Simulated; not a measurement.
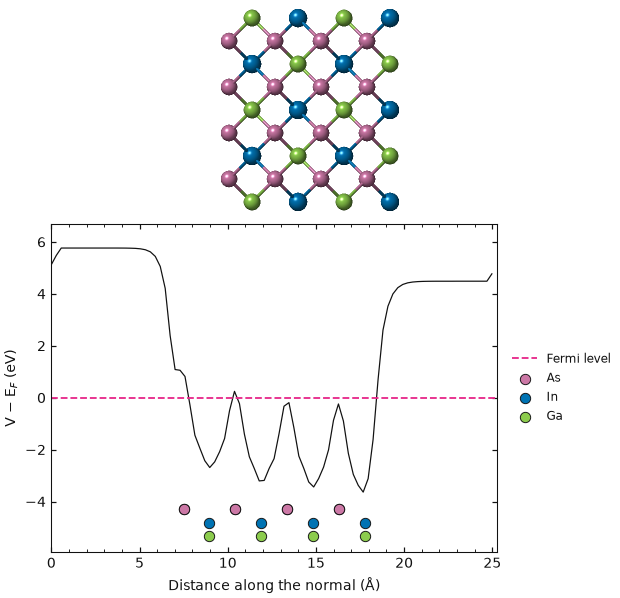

Describe the figure.

Plane-averaged electrostatic potential energy of an electron across the slab; circles at the bottom mark the heights of the atoms. The structure is drawn too. System: a (110) slab cut from InGaAs$_{2}$ (P-4m2), unrelaxed, ended by InGa above and As below, 16 atoms in the cell. Level of theory: DFT PBEsol, scalar-relativistic, plane waves, PAW, no spin polarisation, 6×6×1 k mesh, 420 eV cutoff, Gaussian smearing of 0.1 eV.

The work function is 4.49 eV at the right face and 5.76 eV at the left. The vacuum level is 1.28 eV higher at the left than at the right, so the slab carries a dipole along its normal; the ramp in the vacuum, at or near the edge of the plot, is the dipole correction that keeps each side flat. The outermost atoms are 10.3 Å apart, which leaves 15.0 Å of vacuum in a cell 25.3 Å high.

The atoms aren't at rest in this cell (largest force 0.6 eV/Å), so the relaxed material can differ.

Run time: the PBEsol single point behind this (16 atoms in its input) took 3.6 min on 2 threads of Intel Xeon at 2.7 GHz, with a peak memory of 2.4 GiB. The host was shared with other jobs. The program was a development build.
